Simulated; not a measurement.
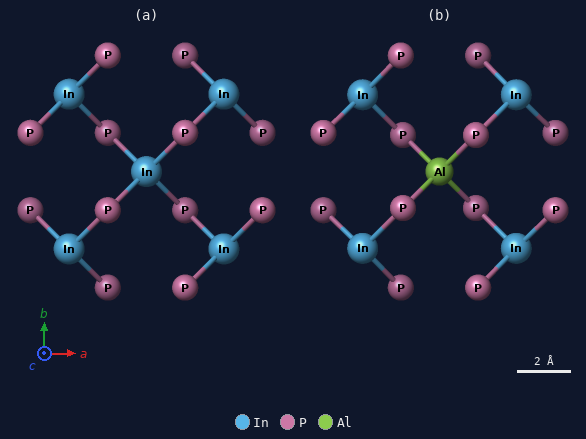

Left: perfect InP. Right: the same region with one point defect, after relaxing the atoms in a supercell of 54 sites. Style: ball-and-stick. Shown: the atoms within 5.4 Å of one point, in a slice 3.4 Å thick across the line of sight, along the c axis.

All numbers below come from DFT, PBE, plane-wave PAW, default files, scalar-relativistic, frozen cores. Settings: plane-wave cutoff 420 eV; k-point mesh 3 × 3 × 3; occupations fermi dirac; smearing width 0.01 eV; no spin polarisation. The axes drawn are those of the host's conventional cell.

### What kind of defect was made?

An indium atom is replaced by aluminium.

The charge state of the cell is 0.

### What does the relaxation do around it?

In the host the In atom has 4 P at 2.54 Å; the Al atom ends with 4 P at 2.40 Å. Of the host's atoms, a phosphorus atom moves furthest from its site, by 0.14 Å. Relaxing the atoms from the host's sites lowers the energy by 0.37 eV.

Time and hardware: the run behind this (54 atoms in its input) needed 2.6 min on 4 threads of Intel Xeon 6975P-C (Granite Rapids), with a peak memory of 6.3 GiB. The machine was shared, and the program was a development build.
